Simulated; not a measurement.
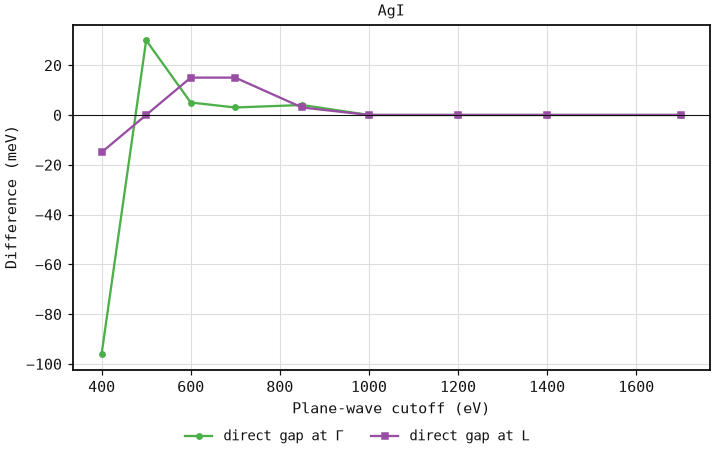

Gaps of zincblende AgI, space group F-43m, 2 atoms in the primitive cell (cubic a = 6.473 Å) as the plane-wave cutoff is raised, all else fixed. The plot shows differences from the last run. Method: PBE, PseudoDojo standard (PBE files), no spin polarisation, no spin-orbit coupling, 6×6×6 k mesh, Fermi-Dirac smearing of 0.05 eV.

Q: Which plane-wave cutoff is enough for 10 meV?

A: The direct gap at Γ starts −96 meV from the last run and stays within 10 meV of it from 600 eV on. The direct gap at L starts −15 meV from the last run and stays within 10 meV of it from 850 eV on. The approach isn't monotonic.

```
plane-wave cutoff  direct gap at Γ (eV)  direct gap at L (eV)
           400 eV                 1.237                 3.472
           500 eV                 1.363                 3.487
           600 eV                 1.338                 3.502
           700 eV                 1.336                 3.502
           850 eV                 1.337                 3.490
          1000 eV                 1.333                 3.487
          1200 eV                 1.333                 3.487
          1400 eV                 1.333                 3.487
          1700 eV                 1.333                 3.487
```

Spin-orbit coupling is left out, which matters for I. LDA, GGA and most meta-GGA functionals understate gaps.

Timing: 9 timed runs behind this took 0.56 to 3.5 s of wall time each (median 1.2 s), on 2 threads of Intel Xeon Platinum 8559C (Emerald Rapids). Launch command: `dft run input.yaml --threads 2 --pin off --max-ram 5632MiB --backend cpu --events-out ev --progress --plain --runs-dir out`. The hosts were shared, so the times are rough. The program was a development build.
